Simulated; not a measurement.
**ZnCdSe2: which structure is lowest**

Aim: relax 3 candidate structures of ZnCdSe2 by the same steps and rank them by energy.

Computed with an electronic-structure code (DFT PBE, scalar-relativistic, plane waves, PAW, unless a step's input says otherwise).

1 further run of the same task is left out (it didn't finish).

## Step 1: The system as given

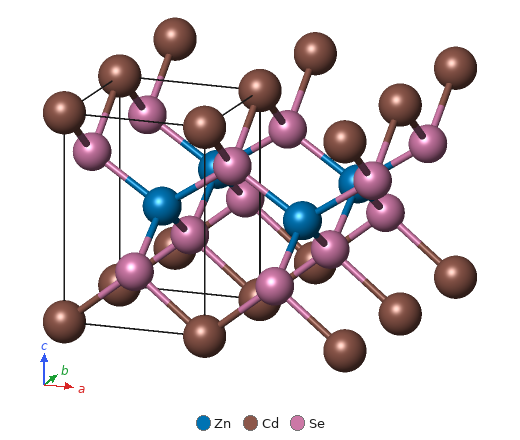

Start, viewed slightly off an axis; zinc blue, cadmium brown, selenium pink. 2×2×1 cells are drawn. Atoms on the faces are drawn again on the opposite ones.

Coordinates:

```
Zn Cd Se
1.0
     4.15045    0.00000    0.00000
     0.00000    4.15045    0.00000
     0.00000    0.00000    5.96197
Zn Cd Se
1 1 2
Direct
  0.50000 0.50000 0.50000
  0.00000 0.00000 0.00000
  0.00000 0.50000 0.72608
  0.50000 0.00000 0.27392
```

This is candidate A: structure listed in a database for this formula (P-4m2, No. 115).

## Step 2: Quick check of gap, pressure and forces (candidate A)

Input file input.yaml:

```yaml
crystal:
  lattice:
    - [4.15045226, 0.0, 0.0]
    - [0.0, 4.15045226, 0.0]
    - [0.0, 0.0, 5.96197231]
  atoms:
    - { symbol: Zn, position: [0.5, 0.5, 0.5] }
    - { symbol: Cd, position: [0.0, 0.0, 0.0] }
    - { symbol: Se, position: [0.0, 0.5, 0.72607741] }
    - { symbol: Se, position: [0.5, 0.0, 0.27392259] }
basis:
  ecutwfc: 420
kpoints:
  mp_grid: { grid: [4, 4, 4] }
hamiltonian:
  xc: pbe
scf:
  occupations: { method: gaussian, width: 0.1 }
  lower_state_search: "off"
output:
  forces: true
  stress: true
  eigenvalues: true
```

Launch:

```bash
dft run input.yaml --threads 1 --pin off --max-ram 2560MiB --backend cpu --events-out ev --progress --plain --runs-dir out
```

Log (excerpt; [...] marks lines left out):

```text
[...]
SCF converged after 7 iterations
Free energy (F): -22514.223318 eV
[...]
E sigma→0 (E₀):  -22514.223318 eV
Fermi energy:    7.480821 eV
[...]
--- Forces (eV/Å), atoms counted from 1 ---
  atom   1  Zn     0.00000000     0.00000000     0.00000000
  atom   2  Cd     0.00000000     0.00000000     0.00000000
  atom   3  Se     0.00000000     0.00000000     0.02867015
  atom   4  Se    -0.00000000     0.00000000    -0.02867015
[...]
--- Stress (GPa, compression-positive) ---
        1.870089       0.000000      -0.000000
        0.000000       1.870089       0.000000
       -0.000000       0.000000       1.567540
  P = ⅓ Tr σ = 1.7692 GPa (17.692 kbar)
--- Band table (eV; the first three rows and the last of 18) ---
[...]
```

Run time: 5.5 s. Hardware: 1 thread of Arm Neoverse V2, shared host; peak memory 0.35 GiB.

From the probe: pressure 1.8 GPa, largest force 0.03 eV/Å, gap on this mesh 0.78 eV. The gap decides the next run's mesh: 8×8×6 points and a smearing of 0.02 eV.

## Step 3: The relaxation (candidate A)

input.yaml, as its differences from that of step 2:

```diff
@@ -13,3 +13,3 @@
 kpoints:
-  mp_grid: { grid: [4, 4, 4] }
+  mp_grid: { grid: [8, 8, 6] }
 hamiltonian:
@@ -17,4 +17,3 @@
 scf:
-  occupations: { method: gaussian, width: 0.1 }
-  lower_state_search: "off"
+  occupations: { method: gaussian, width: 0.02 }
 output:
@@ -23 +22,6 @@
   eigenvalues: true
+relax:
+  adjacent_minimum: "off"
+  f_tol: 0.01
+  max_steps: 80
+  cell: { stress_tol: 0.05 }
```

Launch:

```bash
dft run input.yaml --threads 1 --pin off --max-ram 2560MiB --backend cpu --events-out ev --progress --plain --runs-dir out
```

Log:

```text
Warning: RAYON_NUM_THREADS=1 ignored (pool sized by the plan → 1); use --threads N
Engine: dft, aarch64-unknown-linux-gnu
Pseudopotentials: kind: paw
Pseudopotential: Zn, paw, valence charge 12, recommended cutoff 420 eV (normal), Zn.paw
Pseudopotential: Cd, paw, valence charge 20, recommended cutoff 420 eV (normal), Cd.paw
Pseudopotential: Se, paw, valence charge 16, recommended cutoff 420 eV (normal), Se.paw
Functional definition: PBE
  parameter kappa = 0.804
  parameter beta = 0.06672455060314922
  exchange = pbe_x(kappa = kappa, mu = beta*pi^2/3)
  correlation = pbe_c(beta = beta)
Crystal: 4 atoms, lattice volume = 102.702 Å³
Basis set: ecut = 420 eV, 1971 PW (Γ), exchange–correlation on 60×60×80 points (8 copies of the dense FFT grid, shifted against one another)
Bands: 39, of which v1, the nominal top of the filled ones, is band 32 counted from 1 (31 counted from 0)
Symmetry: 8 space group operations
Space group: P-4m2 (ITA 115), of the structure as read, at distance tolerance 4.7e-5 Å
k-points: 60 of 384 (time reversal used)
Non-local potential: Zn, projectors of the file, l = 0: 2, l = 1: 2, l = 2: 3, l = 3: 1
Non-local potential: Cd, projectors of the file, l = 0: 3, l = 1: 2, l = 2: 2, l = 3: 1
Non-local potential: Se, projectors of the file, l = 0: 2, l = 1: 2, l = 2: 3, l = 3: 1
PAW form: soft (Blöchl's): semilocal exchange-correlation on the pseudo side does not see the compensation charge
PAW one-centre angular grid: Zn, 590 points (default); XC on 64 Gauss nodes
PAW one-centre angular grid: Cd, 590 points (default); XC on 64 Gauss nodes
PAW one-centre angular grid: Se, 590 points (default); XC on 64 Gauss nodes
Initial density: superposition of atomic densities (neutral atoms: chi_scale 0, normalization atom), corrected by the library's trained network
Initial wavefunctions: pseudopotential atomic-orbital guess
Functional: x = pbe(κ = 0.804, μ = 0.2195149727645171), c = pbe(β = 0.06672455060314922)
SCF iter   1: F=—  HF=-22514.261572 eV  |F-HF|=—  |Δ(HF+E_count)|=         —  Δρ=8.60e-4  dr2=1.33e-3  ethr=1.77e-3  ⟨swp⟩=6.7  Hψ=9100  notcnv=0
preconditioner: auto → Resta (q_TF=auto, 2.521 Å⁻¹)  ε∞=4.6  [insulator: Δε(μ)=0.773 eV  Ē_g=11.598 eV  σ=0.020 eV  W_gap=1.00  n_scr=28 (ndim 8)  ℏωp=22.0 eV  f_vac=0.166  D(μ)=0.00/eV (n_scr^D=0)  ε∞_Penn≈4.6]
SCF iter   2: F=—  HF=-22514.262391 eV  |F-HF|=—  |Δ(HF+E_count)|=   8.19e-4  Δρ=5.43e-4  dr2=4.44e-4  ethr=2.08e-6  ⟨swp⟩=2.1  Hψ=4373  notcnv=0  defer=70
SCF iter   3: F=—  HF=-22514.262457 eV  |F-HF|=—  |Δ(HF+E_count)|=   6.60e-5  Δρ=4.20e-4  dr2=1.07e-4  ethr=6.94e-7  ⟨swp⟩=2.0  Hψ=3340  notcnv=0  defer=70
SCF iter   4: F=—  HF=-22514.262414 eV  |F-HF|=—  |Δ(HF+E_count)|=   4.32e-5  Δρ=1.23e-4  dr2=1.39e-5  ethr=1.68e-7  ⟨swp⟩=2.0  Hψ=2863  notcnv=0  defer=70
SCF iter   5: F=—  HF=-22514.262417 eV  |F-HF|=—  |Δ(HF+E_count)|=   3.72e-6  Δρ=5.79e-5  dr2=4.89e-6  ethr=2.16e-8  ⟨swp⟩=3.0  Hψ=4157  notcnv=0  defer=70
SCF iter   6: F=—  HF=-22514.262424 eV  |F-HF|=—  |Δ(HF+E_count)|=   7.22e-6  Δρ=4.01e-5  dr2=1.58e-6  ethr=7.65e-9  ⟨swp⟩=2.0  Hψ=3885  notcnv=0  defer=70
SCF iter   7: F=—  HF=-22514.262426 eV  |F-HF|=—  |Δ(HF+E_count)|=   1.52e-6  Δρ=1.02e-5  dr2=1.27e-7  ethr=2.48e-9  ⟨swp⟩=2.0  Hψ=3885  notcnv=0  defer=70
SCF iter   8: F=-22514.262426 eV  HF=-22514.262426 eV  |F-HF|=5.38e-9  |Δ(HF+E_count)|=   2.41e-7  Δρ=1.67e-6  dr2=3.17e-9  ethr=1.56e-10  ⟨swp⟩=7.8  Hψ=10433  notcnv=0
SCF 1 converged in 8 iterations: F = -22514.262426 eV  dr2 = 3.17e-9
relax step   1: F+E_penalty+E_count = -22514.26242624 eV  Δ(F+E_penalty+E_count) = +0.000e0 eV  max|allowed force component| = 3.420e-2 eV/Å  Δτ_max = 0.0000 Å  P = +1.695 GPa  Ω = 102.702 Å³  (8 SCF iters, dr2 threshold 1.00e-7 eV, accepted)
Crystal: 4 atoms, lattice volume = 106.082 Å³
Basis set: ecut = 420 eV, 2057 PW (Γ), exchange–correlation on 60×60×80 points (8 copies of the dense FFT grid, shifted against one another)
Initial density: handed on by an earlier stage of this run
Initial wavefunctions: those handed on with the density
iter 1 solved again at ethr=2.64e-6 eV; its pass at ethr=3.10e-3 eV (dr2=1.69e-3 eV) is discarded
SCF iter   1: F=—  HF=-22514.277579 eV  |F-HF|=—  |Δ(HF+E_count)|=         —  Δρ=1.07e-3  dr2=1.59e-3  ethr=2.64e-6  ⟨swp⟩=2.6  Hψ=12880  notcnv=0
preconditioner: auto → Resta (q_TF=auto, 2.508 Å⁻¹)  ε∞=4.6  [insulator: Δε(μ)=0.700 eV  Ē_g=11.437 eV  σ=0.020 eV  W_gap=1.00  n_scr=28 (ndim 8)  ℏωp=21.6 eV  f_vac=0.176  D(μ)=0.00/eV (n_scr^D=0)  ε∞_Penn≈4.6]
SCF iter   2: F=—  HF=-22514.277227 eV  |F-HF|=—  |Δ(HF+E_count)|=   3.52e-4  Δρ=6.31e-4  dr2=4.67e-4  ethr=2.48e-6  ⟨swp⟩=2.7  Hψ=3344  notcnv=0
SCF iter   3: F=—  HF=-22514.277193 eV  |F-HF|=—  |Δ(HF+E_count)|=   3.46e-5  Δρ=2.49e-4  dr2=7.98e-5  ethr=7.29e-7  ⟨swp⟩=2.3  Hψ=3679  notcnv=0
SCF iter   4: F=—  HF=-22514.277150 eV  |F-HF|=—  |Δ(HF+E_count)|=   4.31e-5  Δρ=1.56e-4  dr2=2.37e-5  ethr=1.25e-7  ⟨swp⟩=2.4  Hψ=3452  notcnv=0
SCF iter   5: F=—  HF=-22514.277154 eV  |F-HF|=—  |Δ(HF+E_count)|=   4.91e-6  Δρ=4.84e-5  dr2=3.93e-6  ethr=3.70e-8  ⟨swp⟩=2.0  Hψ=3042  notcnv=0
SCF iter   6: F=-22514.277160 eV  HF=-22514.277159 eV  |F-HF|=1.05e-6  |Δ(HF+E_count)|=   4.77e-6  Δρ=1.76e-5  dr2=3.96e-7  ethr=6.25e-10  ⟨swp⟩=3.6  Hψ=10390  notcnv=0
SCF 2 converged in 6 iterations: F = -22514.277160 eV  dr2 = 3.96e-7
relax step   2: F+E_penalty+E_count = -22514.27716023 eV  Δ(F+E_penalty+E_count) = -1.473e-2 eV  max|allowed force component| = 1.129e-1 eV/Å  Δτ_max = 0.0071 Å  P = -0.057 GPa  Ω = 106.082 Å³  energy of the carried Pulay correction = -9.067e-4 eV  (6 SCF iters, dr2 threshold 4.00e-7 eV, accepted)
Crystal: 4 atoms, lattice volume = 106.034 Å³
iter 1 solved again at ethr=1.52e-6 eV; its pass at ethr=3.10e-3 eV (dr2=9.72e-4 eV) is discarded
SCF iter   1: F=—  HF=-22514.278977 eV  |F-HF|=—  |Δ(HF+E_count)|=         —  Δρ=1.06e-3  dr2=9.43e-4  ethr=1.52e-6  ⟨swp⟩=2.6  Hψ=9249  notcnv=0
preconditioner: auto → Resta (q_TF=auto, 2.508 Å⁻¹)  ε∞=4.6  [insulator: Δε(μ)=0.697 eV  Ē_g=11.455 eV  σ=0.020 eV  W_gap=1.00  n_scr=28 (ndim 8)  ℏωp=21.6 eV  f_vac=0.173  D(μ)=0.00/eV (n_scr^D=0)  ε∞_Penn≈4.6]
SCF iter   2: F=—  HF=-22514.278702 eV  |F-HF|=—  |Δ(HF+E_count)|=   2.74e-4  Δρ=4.71e-4  dr2=1.59e-4  ethr=1.47e-6  ⟨swp⟩=2.1  Hψ=3180  notcnv=0
SCF iter   3: F=—  HF=-22514.278647 eV  |F-HF|=—  |Δ(HF+E_count)|=   5.48e-5  Δρ=1.84e-4  dr2=1.93e-5  ethr=2.48e-7  ⟨swp⟩=2.0  Hψ=4322  notcnv=0
SCF iter   4: F=—  HF=-22514.278640 eV  |F-HF|=—  |Δ(HF+E_count)|=   7.39e-6  Δρ=5.80e-5  dr2=3.36e-6  ethr=3.02e-8  ⟨swp⟩=2.0  Hψ=2982  notcnv=0
SCF iter   5: F=-22514.278643 eV  HF=-22514.278643 eV  |F-HF|=7.77e-9  |Δ(HF+E_count)|=   2.45e-6  Δρ=1.80e-5  dr2=2.65e-7  ethr=6.25e-10  ⟨swp⟩=3.0  Hψ=10316  notcnv=0
SCF 3 converged in 5 iterations: F = -22514.278643 eV  dr2 = 2.65e-7
relax step   3: F+E_penalty+E_count = -22514.27864251 eV  Δ(F+E_penalty+E_count) = -1.482e-3 eV  max|allowed force component| = 1.499e-2 eV/Å  Δτ_max = 0.0144 Å  P = -0.012 GPa  Ω = 106.034 Å³  energy of the carried Pulay correction = -8.940e-4 eV  (5 SCF iters, dr2 threshold 4.00e-7 eV, accepted)
Crystal: 4 atoms, lattice volume = 106.007 Å³
iter 1 solved again at ethr=2.53e-8 eV; its pass at ethr=3.10e-3 eV (dr2=1.62e-5 eV) is discarded
SCF iter   1: F=—  HF=-22514.278698 eV  |F-HF|=—  |Δ(HF+E_count)|=         —  Δρ=1.31e-4  dr2=1.48e-5  ethr=2.53e-8  ⟨swp⟩=2.1  Hψ=10372  notcnv=0
preconditioner: auto → Resta (q_TF=auto, 2.508 Å⁻¹)  ε∞=4.6  [insulator: Δε(μ)=0.698 eV  Ē_g=11.455 eV  σ=0.020 eV  W_gap=1.00  n_scr=28 (ndim 8)  ℏωp=21.6 eV  f_vac=0.172  D(μ)=0.00/eV (n_scr^D=0)  ε∞_Penn≈4.6]
SCF iter   2: F=—  HF=-22514.278685 eV  |F-HF|=—  |Δ(HF+E_count)|=   1.30e-5  Δρ=5.60e-5  dr2=2.25e-6  ethr=2.31e-8  ⟨swp⟩=2.0  Hψ=2962  notcnv=0
SCF iter   3: F=—  HF=-22514.278682 eV  |F-HF|=—  |Δ(HF+E_count)|=   2.60e-6  Δρ=2.54e-5  dr2=3.68e-7  ethr=3.51e-9  ⟨swp⟩=2.0  Hψ=4020  notcnv=0
SCF iter   4: F=—  HF=-22514.278682 eV  |F-HF|=—  |Δ(HF+E_count)|=   1.53e-7  Δρ=6.66e-6  dr2=4.98e-8  ethr=5.76e-10  ⟨swp⟩=2.0  Hψ=2989  notcnv=0
SCF iter   5: F=-22514.278682 eV  HF=-22514.278682 eV  |F-HF|=2.21e-9  |Δ(HF+E_count)|=   3.48e-8  Δρ=2.81e-6  dr2=7.29e-9  ethr=2.19e-11  ⟨swp⟩=4.7  Hψ=8454  notcnv=0
SCF 4 converged in 5 iterations: F = -22514.278682 eV  dr2 = 7.29e-9
relax step   4: F+E_penalty+E_count = -22514.27868231 eV  Δ(F+E_penalty+E_count) = -3.980e-5 eV  max|allowed force component| = 7.898e-6 eV/Å  Δτ_max = 0.0017 Å  P = -0.001 GPa  Ω = 106.007 Å³  energy of the carried Pulay correction = -8.867e-4 eV  (5 SCF iters, dr2 threshold 1.40e-8 eV, accepted)
Basis set: ecut = 420 eV, 2057 PW (Γ), exchange–correlation on 60×60×90 points (8 copies of the dense FFT grid, shifted against one another)
Initial wavefunctions: pseudopotential atomic-orbital guess (no wavefunctions were taken with the density)
iter 1 solved again at ethr=1.26e-7 eV; its pass at ethr=3.10e-3 eV (dr2=8.05e-5 eV) is discarded
SCF iter   1: F=—  HF=-22514.267867 eV  |F-HF|=—  |Δ(HF+E_count)|=         —  Δρ=5.54e-4  dr2=1.21e-5  ethr=1.26e-7  ⟨swp⟩=3.0  Hψ=15156  notcnv=0
preconditioner: auto → Resta (q_TF=auto, 2.508 Å⁻¹)  ε∞=4.6  [insulator: Δε(μ)=0.702 eV  Ē_g=11.458 eV  σ=0.020 eV  W_gap=1.00  n_scr=28 (ndim 8)  ℏωp=21.6 eV  f_vac=0.173  D(μ)=0.00/eV (n_scr^D=0)  ε∞_Penn≈4.6]
SCF iter   2: F=—  HF=-22514.276520 eV  |F-HF|=—  |Δ(HF+E_count)|=   8.65e-3  Δρ=2.81e-4  dr2=2.62e-6  ethr=1.90e-8  ⟨swp⟩=2.0  Hψ=3799  notcnv=0
SCF iter   3: F=—  HF=-22514.279349 eV  |F-HF|=—  |Δ(HF+E_count)|=   2.83e-3  Δρ=7.34e-5  dr2=3.15e-7  ethr=4.10e-9  ⟨swp⟩=2.0  Hψ=3515  notcnv=0
SCF iter   4: F=—  HF=-22514.279539 eV  |F-HF|=—  |Δ(HF+E_count)|=   1.90e-4  Δρ=2.34e-5  dr2=1.57e-7  ethr=4.92e-10  ⟨swp⟩=2.0  Hψ=3371  notcnv=0
SCF iter   5: F=—  HF=-22514.279551 eV  |F-HF|=—  |Δ(HF+E_count)|=   1.21e-5  Δρ=7.30e-6  dr2=3.38e-8  ethr=2.45e-10  ⟨swp⟩=2.0  Hψ=2933  notcnv=0
SCF iter   6: F=—  HF=-22514.279553 eV  |F-HF|=—  |Δ(HF+E_count)|=   1.47e-6  Δρ=2.41e-6  dr2=9.64e-9  ethr=5.27e-11  ⟨swp⟩=2.3  Hψ=3536  notcnv=0
SCF iter   7: F=—  HF=-22514.279553 eV  |F-HF|=—  |Δ(HF+E_count)|=   9.54e-8  Δρ=5.42e-7  dr2=5.18e-10  ethr=1.51e-11  ⟨swp⟩=2.0  Hψ=3420  notcnv=0
SCF iter   8: F=-22514.279553 eV  HF=-22514.279553 eV  |F-HF|=1.82e-10  |Δ(HF+E_count)|=   1.08e-9  Δρ=2.29e-7  dr2=3.65e-11  ethr=1.00e-12  ⟨swp⟩=3.0  Hψ=9542  notcnv=0
SCF 5 converged in 8 iterations: F = -22514.279553 eV  dr2 = 3.65e-11
relax step   5: F+E_penalty+E_count = -22514.27955269 eV  Δ(F+E_penalty+E_count) = -8.704e-4 eV  max|allowed force component| = 2.015e-4 eV/Å  Δτ_max = 0.0000 Å  P = -0.004 GPa  Ω = 106.007 Å³  stress off target by 1.45e-2 GPa  SCF on the basis re-selected at this cell (its energy is not comparable with the rows above)  (8 SCF iters)
basis re-selected at this cell: Δ(F+E_penalty+E_count) = -8.704e-4 eV, ΔP = -0.003 GPa vs the last step (what re-selecting the basis moved, of the pressure what is left beyond the Pulay correction that the steps carried, after the strain that the cell walked since its last selection, with what the two solves' SCF thresholds leave and, on support functions, any second-order correction that the steps lacked; it is no measure of the basis error at this ecutwfc). The dense FFT grid was sized anew with the basis: this SCF ran on 30×30×45 points, the steps before it on 30×30×40, so part of this shift can come from that change (see relax.cell in the input reference). This SCF's stress stands 1.45e-2 GPa from its target on what of the cell is left free (relax.cell.stress_tol is 5.00e-2 GPa) and its largest allowed force component is 2.02e-4 eV/Å (relax.f_tol is 1.00e-2 eV/Å): within both
SCF converged after 8 iterations
Free energy (F): -22514.279553 eV
Harris-Foulkes:  -22514.279553 eV  (|F-HF|=1.82e-10)
Internal energy: -22514.279553 eV  (E = F + TS)
E sigma→0 (E₀):  -22514.279553 eV
Fermi energy:    6.988078 eV
--- Per-component energies (eV) ---
  E_band       = -1300.976998
  E_kinetic    = 872.030268
  E_local      = -10916.777749  (includes V_loc(G=0)·N_el)
  E_nonlocal   = -543.208963
  E_hartree    = 5128.382593
  E_xc         = -521.446001
  E_vxc        = -468.736434  (∫ρ·V_xc dr)
  E_paw        = -9734.940402  (= ΣΔE_a)
  E_vpaw       = -501.047970  (= ΣTr[D̂ρ^β])
  E_aug_tail   = -0.001499  (compensation charges beyond the density's cutoff)
  E_ewald      = -6798.317799
  E_smearing   = -0.000000  (= −TS)
  E_closure    = -0.000000  (closes the sum)
  Σ components = -22514.279553   (vs F -22514.279553, Δ=0.00e0)
--- Forces (eV/Å), atoms counted from 1 ---
  atom   1  Zn    -0.00000000     0.00000000     0.00000000
  atom   2  Cd    -0.00000000     0.00000000    -0.00000000
  atom   3  Se     0.00000000     0.00000000    -0.00020152
  atom   4  Se     0.00000000     0.00000000     0.00020152
  max |Σ_I F_I| component: 2.31e-16 eV/Å
--- Stress (GPa, compression-positive) ---
        0.001018       0.000000       0.000000
        0.000000       0.001018       0.000000
        0.000000       0.000000      -0.014540
  P = ⅓ Tr σ = -0.0042 GPa (-0.042 kbar)
--- Band table (eV; the first three rows and the last of 60) ---
  k-point 0: bands = ["-94.9808", "-56.0564", "-56.0564", "-56.0351", "-40.0647", "-40.0647", "-40.0633", "-40.0633", "-40.0519", "-40.0519", "-40.0516", "-40.0514", "-40.0480", "-40.0479", "-6.0612", "-5.3491", "-1.1148", "-1.1148", "-0.9947", "-0.9758", "-0.8695", "0.3676", "0.3676", "0.4518", "0.5605", "0.5974", "2.3536", "4.7255", "4.7255", "6.4976", "6.6389", "6.6389", "7.3368", "9.8683", "10.2005", "12.5269", "12.5269", "12.5270", "15.8586"]
  k-point 1: bands = ["-94.9808", "-56.0564", "-56.0564", "-56.0351", "-40.0647", "-40.0647", "-40.0633", "-40.0633", "-40.0519", "-40.0519", "-40.0516", "-40.0515", "-40.0480", "-40.0479", "-6.0241", "-5.3918", "-1.1152", "-1.1152", "-1.0291", "-0.9661", "-0.8694", "0.3633", "0.3633", "0.4356", "0.5340", "0.5973", "2.5777", "4.8202", "4.8202", "5.7616", "6.4830", "6.4830", "8.1283", "9.9571", "10.2622", "12.1867", "12.7729", "12.7729", "15.3928"]
  k-point 2: bands = ["-94.9808", "-56.0564", "-56.0564", "-56.0351", "-40.0647", "-40.0647", "-40.0633", "-40.0633", "-40.0519", "-40.0519", "-40.0515", "-40.0515", "-40.0480", "-40.0479", "-5.9288", "-5.4985", "-1.1160", "-1.1160", "-1.0822", "-0.9607", "-0.8692", "0.3547", "0.3547", "0.3939", "0.5092", "0.5971", "3.1476", "4.8032", "5.0762", "5.0762", "6.1136", "6.1136", "9.1848", "10.2254", "10.3455", "11.5047", "13.4222", "13.4222", "14.4961"]
  k-point 59: bands = ["-94.9808", "-56.0566", "-56.0566", "-56.0351", "-40.0649", "-40.0647", "-40.0632", "-40.0632", "-40.0520", "-40.0519", "-40.0516", "-40.0516", "-40.0478", "-40.0478", "-5.3637", "-5.3637", "-1.0181", "-0.9581", "-0.8973", "-0.8057", "-0.8057", "0.4482", "0.4663", "0.5603", "0.6742", "0.6742", "2.0341", "2.9974", "4.1994", "4.3661", "4.3875", "4.3875", "11.4848", "11.8305", "11.9276", "11.9276", "13.0911", "13.0911", "14.0754"]
--- Relaxed structure (4 steps of the walk, 4 accepted, 1 SCFs on fresh bases) ---
  F+E_penalty+E_count = -22514.27955269 eV   max|allowed force component| = 2.015e-4 eV/Å   (the final SCF, on the basis selected at the relaxed cell)
  cell:  # Å, volume = 106.0065 Å³
    - [4.196333672452762, 0.0, 1.3655228191982742e-33]
    - [0.0, 4.196333672452762, 0.0]
    - [1.9615234019661383e-33, 0.0, 6.019945168738778]
  atoms:
    - { symbol: Zn, position: [0.5, 0.5, 0.5] }
    - { symbol: Cd, position: [-3.62522605922596e-34, 0.0, -3.637058731946725e-20] }
    - { symbol: Se, position: [-1.7691103169022678e-34, 0.5, 0.7270144313296312] }
    - { symbol: Se, position: [0.5, 0.0, 0.27298556867036883] }
```

It took 2 min on 1 thread of Arm Neoverse V2, shared host; peak memory 0.49 GiB.

The steps of the relaxation:

```csv
step,energy from step 1 (eV/cell),largest force component (eV/Å),pressure (GPa),volume (Å³)
1,0.0000,0.0342,1.69,102.70
2,-0.0147,0.1129,-0.06,106.08
3,-0.0162,0.0150,-0.01,106.03
4,-0.0163,0.0000,0.00,106.01
5,-0.0171,0.0002,0.00,106.01
```

Step 1 is the start. Step 5 repeats the geometry before it on a plane-wave basis chosen anew for that cell, so its energy need not be comparable with the rows above.

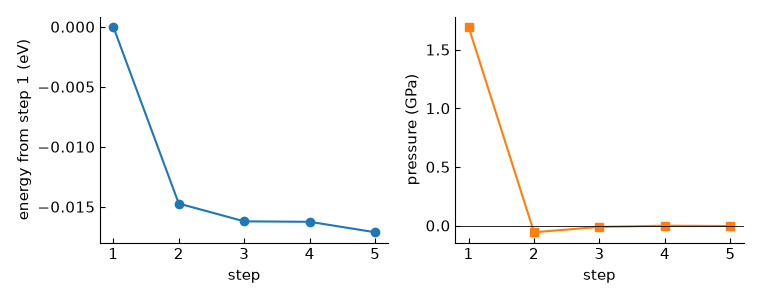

Energy and pressure along the relaxation.

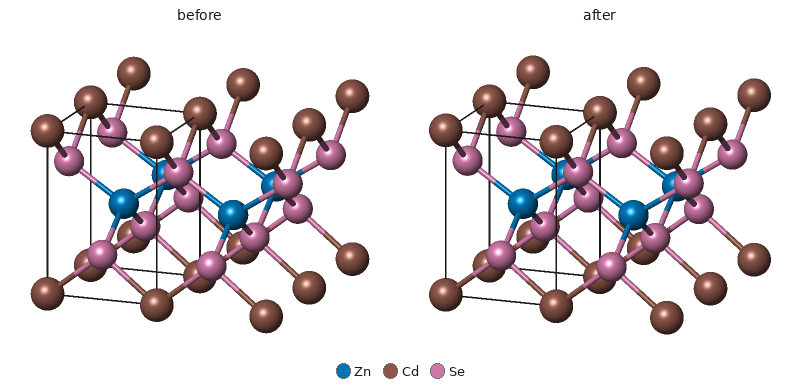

Before and after, at one scale. The change is too small to see at this scale.

|  | before | after | change |
| --- | --- | --- | --- |
| a (Å) | 4.150 | 4.196 | +1.1 % |
| b (Å) | 4.150 | 4.196 | +1.1 % |
| c (Å) | 5.962 | 6.020 | +1.0 % |
| volume (Å³/atom) | 25.68 | 26.50 | +3.2 % |
| shortest distance (Å) | 2.475 | 2.504 | +1.2 % |
| space group (0.01 Å) | P-4m2 | P-4m2 | same |

Forces and stress were held to the start's 8 operations: a distortion of lower symmetry was not tested.

[end of part 1 of 4]
